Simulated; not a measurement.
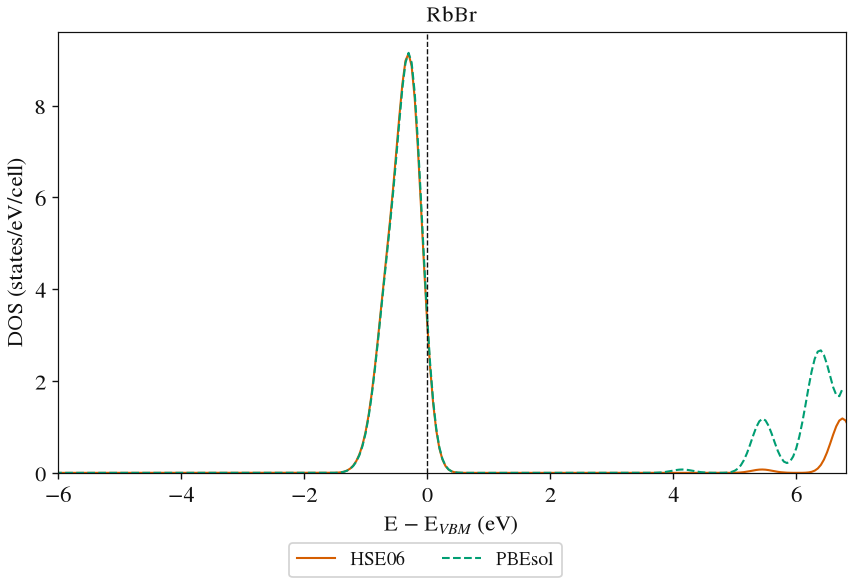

Total densities of states of RbBr, space group Fm-3m (No. 225), 2 atoms in the cell, by two methods on the same cell. The curves are built from the levels of the k mesh with Gaussians 0.4 eV wide, which also blur the band edges. Each is counted from its own valence-band top.

> What changes from one method to the other?

HSE06 gives a gap of 5.44 eV and PBEsol gives a gap of 4.15 eV.

Settings. HSE06: DFT, HSE06, plane waves, PAW, no spin polarisation, 4×4×4 k mesh, 420 eV cutoff. PBEsol: DFT, PBEsol, plane waves, PAW, no spin polarisation, 4×4×4 k mesh, 420 eV cutoff.

Of two timed runs behind this (inputs of 2 atoms), the shorter needed 0.43 s of wall time and the longer 5 s, on 4 threads of Arm Neoverse V2. The hosts were shared, so the times are rough. The program was a development build.
